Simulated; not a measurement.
Consider ZrO$_{2}$.

```
Zr O
1.0
     5.32394    0.00000    0.00000
     0.00000    5.09815    0.00000
     0.00000    0.00000    5.12800
Zr O
4 8
Cartesian
  5.1610 1.1942 3.8464
  0.1629 3.9040 1.2824
  2.4991 3.9040 3.8464
  2.8249 1.1942 1.2824
  3.3836 2.2176 4.5917
  1.9403 2.8806 2.0277
  0.7217 2.8806 4.5917
  4.6023 2.2176 2.0277
  4.1209 4.9219 5.1203
  1.2030 0.1763 2.5563
  1.4589 0.1763 5.1203
  3.8650 4.9219 2.5563
```

Space group Pca2₁; a structure taken from a database or generated by program, which may or may not match a known phase.

Theory: DFT PBE, scalar-relativistic, plane waves, PAW.

Predict the valence pseudo-density and electron localisation function between the atoms.

Zr–O (2.04 Å): ρ is about 0.78 e/Å³ halfway; the ELF peaks at about 0.85 in the valence shell of O, 0.6 Å from its nucleus, and drops to about 0.25 between the two atoms; no shared electron pair shows on this line.
Zr–O (2.14 Å): the density is about 0.62 e/Å³ at the midpoint; the ELF peaks at about 0.85 in the valence shell of O, 0.6 Å from its nucleus, and drops to about 0.20 between the two atoms (no shared electron pair shows on this line).
Zr–O (2.29 Å): ρ at the midpoint is about 0.43 e/Å³; the ELF peaks at about 0.85 in the valence shell of O, 0.6 Å from its nucleus, and drops to about 0.15 between the two atoms; no localised pair shows between them.

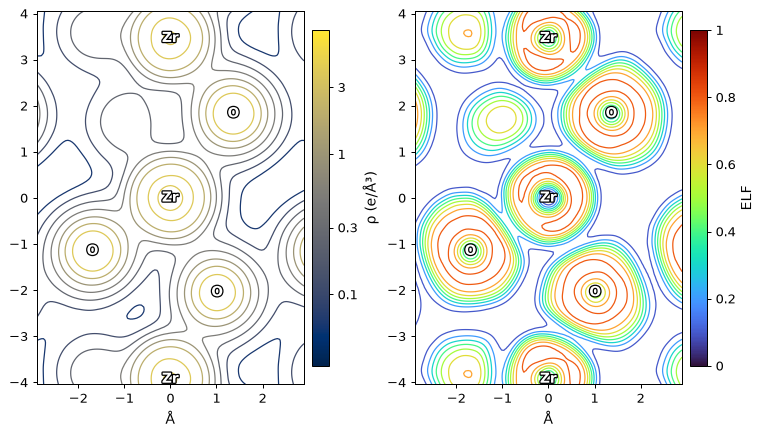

Computed valence pseudo-density and electron localisation function on the (101) plane of the conventional cell, in this order. Atoms just off the plane (O, 0.9 Å away) can leave unmarked features too.

In a PAW calculation such maps are meaningful between the atoms, not at the nuclei.

Run time: the PBE cell relaxation behind this (12 atoms in its input) needed 3.3 min (wall time) on one thread of Intel Xeon Platinum 8488C (Sapphire Rapids), with a peak memory of 0.62 GiB. The command was `dft run input.yaml --threads 1 --pin off --max-ram 2560MiB --backend cpu --events-out ev --progress --plain --runs-dir out`. The host was shared, and the program was a development build.
